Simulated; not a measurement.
Structure data:

```
La Te
1.0
     6.46453    0.00000    0.00000
     0.00000    6.46453    0.00000
     0.00000    0.00000    6.46453
La Te
4 4
Cartesian
  0.0000 0.0000 0.0000
  0.0000 3.2323 3.2323
  3.2323 0.0000 3.2323
  3.2323 3.2323 0.0000
  3.2323 0.0000 0.0000
  3.2323 3.2323 3.2323
  0.0000 0.0000 3.2323
  0.0000 3.2323 0.0000
```

**Interpret the file: composition, symmetry and coordination.**

The solid is LaTe. Its lattice is face-centred cubic, its space group Fm-3m (No. 225). Prototype: rock salt (NaCl type). In the cell are 4 La, 4 Te, which makes 4 formula units. About every La there are six Te in an octahedral arrangement at 3.23 Å. About every Te there are six La in an octahedral arrangement at 3.23 Å. The bonds build a three-dimensional framework.

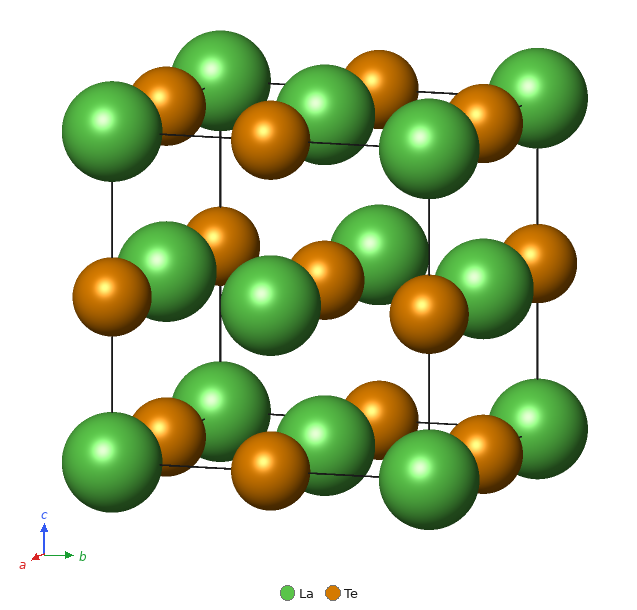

We look at a spheres-only model of the crystal slightly off an axis. Thin lines show the conventional unit cell, with boundary atoms drawn in all their periodic places.

The model was built from a structure as deposited in the Crystallography Open Database. The cell was then strained or its atoms displaced on purpose. The program was used for an electronic-structure calculation on it.

The run behind this (2 atoms in its input) took 6.3 s of wall time on one thread of Arm Neoverse V1, with a peak memory of 0.43 GiB. Command: `dft run input.yaml --threads 1 --pin off --max-ram 3072MiB --backend cpu --events-out ev --progress --plain --runs-dir out`. The host was shared, so the time is rough. The program was a development build.
